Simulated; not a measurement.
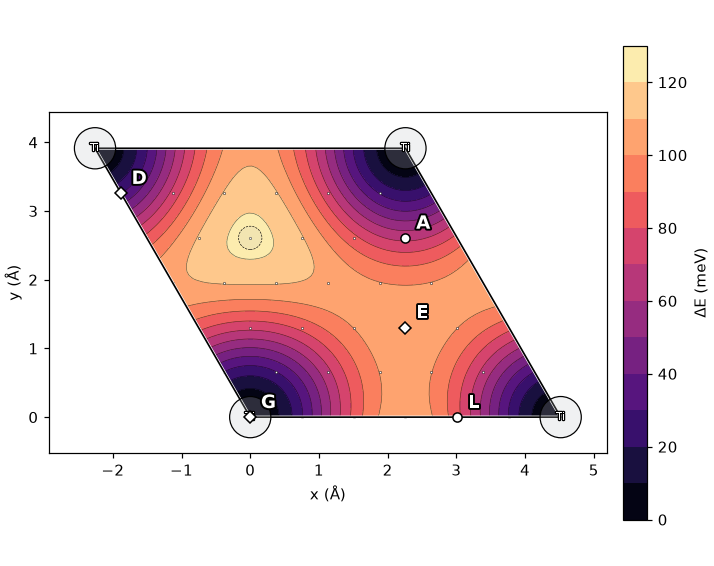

CO on a Ti(111) slab cut from the Im-3m phase, its upper half relaxed before the scan (6 atoms of substrate and one adsorbate in a 1 × 1 cell). CO (O end down) is moved over the surface cell at a fixed height above a rigid substrate; the origin of the map has the adsorbate above Ti6; the height is held at 3.00 Å. Places are given modulo a cell vector. The map is drawn in real space over the plane of the surface. The grid has 6 × 6 points; 10 points were computed and 26 follow by symmetry. Energies are in meV, from the lowest grid point. With one adsorbate in each 1 × 1 cell, its nearest image is 4.5 Å away, so neighbouring adsorbates interact. At a fixed height the lowest place need not be the adsorption site. The runs have no spin polarisation; a magnetic state may lie lower. Level of theory: DFT PBE+D3(BJ), scalar-relativistic, plane waves, PAW. Settings: cutoff 420 eV, k-mesh 6×6×1, gaussian smearing 0.1 eV, no spin polarisation.

In the figure: filled contours, dots at the grid points, labelled circles for the atoms of the top layer and small ones for the second layer, the outline of one cell of the plane, lettered points. Between grid points the surface is interpolated.

**Is D the lowest point of the computed grid?**

No. D lies 29 meV above the lowest grid point, which is at the top site over a surface Ti atom, (0/6, 0/6) of the cell vectors.

**What kind of point is each of A, E, G, L: minimum, saddle, maximum or slope?**

A: on a slope; E: maximum; G: minimum; L: on a slope. (In these two coordinates alone; a stationary point may lie a little off the grid point.)

**Rank the lettered points by energy, lowest first.**

G (0 meV), D (29 meV), A (67 meV), L (83 meV), E (107 meV).

PAW datasets: the set soft_1.

Time and hardware: the run behind this (8 atoms in its input) took 10 min of wall time on one thread of AMD EPYC 7R43 (Zen 3). Command: `dft run input.yaml --threads 1 --pin off --max-ram 3072MiB --backend cpu --events-out ev --progress --plain --runs-dir out`. The host was shared, so the time is rough. The program was a development build.
